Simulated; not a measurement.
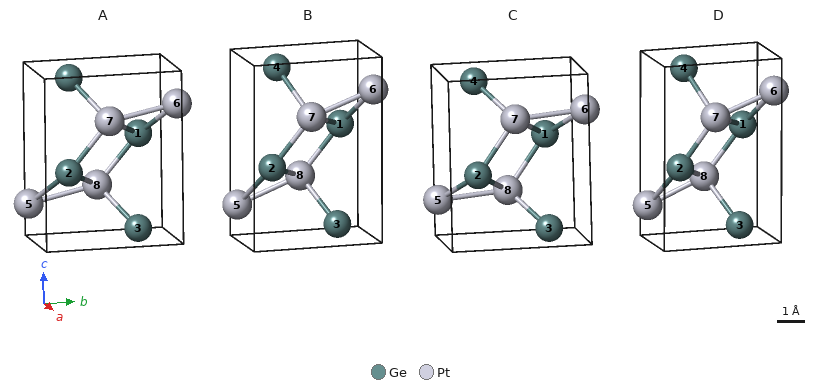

4 geometries from one relaxation of solid GePt (set up in P1), in shuffled order. A ball-and-stick model of the cell of the calculation, reduced to other axes, seen slightly off an axis. Lengths and directions refer to the drawn axes.

Case: all atoms moved at random, sigma 0.1 Å for each component, cell strained at random, sigma 0.1; relaxed back.

Level of theory: DFT PBE, scalar-relativistic, plane waves, PAW. (plane-wave cutoff 420 eV; k-point mesh 6 × 10 × 6; occupations gaussian; smearing width 0.15 eV; no spin polarisation; cell and atoms relaxed; force threshold 0.01 eV/Å; at most 80 steps)

Q: Put them in the order of the run, from the start to the converged end.

A: D, B, A, C. They are steps 0, 2, 4, 12, at +726 meV per atom, +258 meV per atom, +61.9 meV per atom relative to the last. The largest move relative to the cell is that of Pt7, 0.39 Å along [−2 1 2]. Largest moves by element: Pt 0.39 Å, Ge 0.26 Å. Cell: a 3.852 → 3.882 Å (+0.8 %), b 4.515 → 5.435 Å (+20.4 %), c 7.185 → 6.652 Å (−7.4 %), α 86.5° → 90.0°, β 89.6° → 90.1°, γ 81.0° → 89.9°. Volume +13.9 %. Near-neighbour distances that change, for instance: Ge1–Ge2 2.619 → 3.327 Å, Ge3–Pt7 3.094 → 2.638 Å, Ge4–Pt8 3.055 → 2.638 Å, Pt6–Pt7 2.351 → 2.728 Å. Bond angles that change, for instance: Pt7–Ge4–Pt8 124.5° → 101.2°, Pt5–Ge1–Pt6 121.3° → 101.3°, Pt5–Ge1–Pt6 119.3° → 101.1°. Within 0.06 Å the space group is P1 at the start and Pnma at the end; at a tighter tolerance it can be lower. The energy falls by 726 meV per atom in 10 accepted moves (12 points after the start). The largest force component goes from 3 to 0.0055 eV/Å. Pressure: 40.06 GPa at the start and 0.00 GPa at the end. At 2 points the geometry stayed and the basis and grid were re-selected for the new cell (energy shift of 24.2 meV per atom at most each time). The run took 13 min on 2 threads of Oxide Virtual Turin-like Processor (Zen 5) (shared host), peak memory 1.6 GiB.
